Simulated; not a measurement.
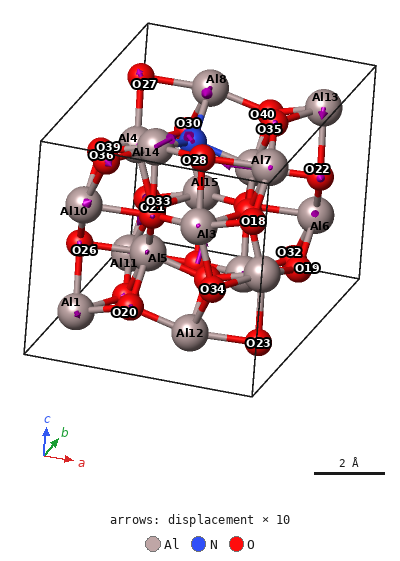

This is a relaxation of a defect cell of composition Al₁₆NO₂₃ (cell charge −1). The starting structure is drawn; purple arrows show the displacements, 10 times their true length.

Style: ball-and-stick. Shown: the cell of the calculation, from a free direction.

Case: N on a O site (e), charge -1, atoms relaxed at the host's cell.

Theory: DFT PBEsol, scalar-relativistic, plane waves, PAW. Settings: plane-wave cutoff 420 eV; k-point mesh 2 × 2 × 2; occupations gaussian; smearing width 0.01 eV; mesh shifted by (0.5, 0.5, 0.5); no spin polarisation; atoms relaxed in a fixed cell; force threshold 0.025 eV/Å; at most 45 steps.

Describe the change and its energy.

Answer. Over 4 geometry steps the energy falls by 0.691 eV per cell of the calculation. The largest force component goes from 2.2 to 0.0028 eV/Å. The largest moves, 0.095 Å, are those of Al atoms. Largest moves by element: Al 0.095 Å, O 0.084 Å, N 0.061 Å. The lattice vectors keep their values. Among the contacts that change: Al–N 2.009 → 1.897 Å, Al–O 1.933 → 2.030 Å, Al–O 2.038 → 1.949 Å, Al–O 1.947 → 2.007 Å. Among the angles between lasting bonds that change: N–Al–O 87.6° → 93.7°, Al–O–Al 93.8° → 88.6°, O–Al–O 165.6° → 160.5°. Cost: 23 s on 4 threads of Intel(R) Xeon(R) 6975P-C (Granite Rapids) (shared host), peak memory 0.99 GiB.

Limits of the set-up: the periodic images lie only 7.0 Å apart, so the values are limited by the cell's size; the cell is charged, on a uniform background, and energies carry no finite-size correction.
